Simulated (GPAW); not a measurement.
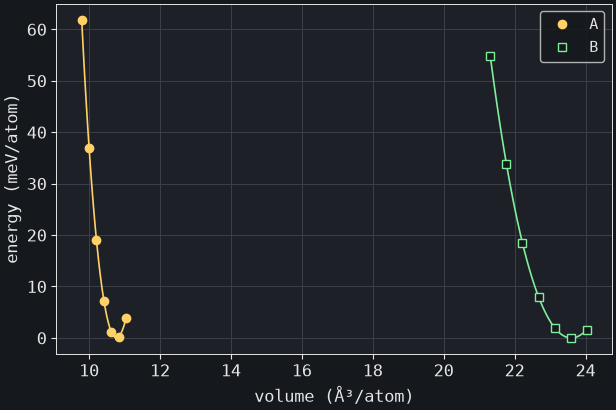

The figure compares two calculations of the energy against volume, each curve from its own zero. The first is for AlN, space group F-43m (No. 216).

The cell holds 2 atoms.

Method: PAW DFT in plane waves, on a grid or in atomic orbitals, no spin polarisation; energies at scaled volumes of the given cell, shape and fractions fixed, counted from the fit's minimum, third-order Birch-Murnaghan fit (GPAW 26.7.0). Level: PBE.

| setting | value |
| --- | --- |
| k mesh | 10×10×10 |
| occupations | Fermi–Dirac |
| smearing width | 0.05 eV |
| potentials | GPAW PAW data sets (gpaw data 1.2.1) |
| program settings | basis fd |

In the second, N is replaced by As on all its sites, which gives AlAs in the same structure. The second calculation uses k mesh 8×8×8.

### Which of A and B is the second calculation, and what did the change do?

B. The equilibrium volume rises from 10.77 to 23.60 Å³/atom (+119 %) and the bulk modulus falls from 188 to 66 GPa (−65 %).

For both, limits of the calculation: grid eggbox errors.

V0 and the bulk modulus come from third-order Birch–Murnaghan fits.

Of two timed runs behind this (PBE equation of state; inputs of 2 atoms), the shorter took 87 s of wall time and the longer 90 s, on one thread of AMD EPYC 9R14 (Zen 4) or Intel Xeon 6975P-C (Granite Rapids). The hosts were shared with other jobs.
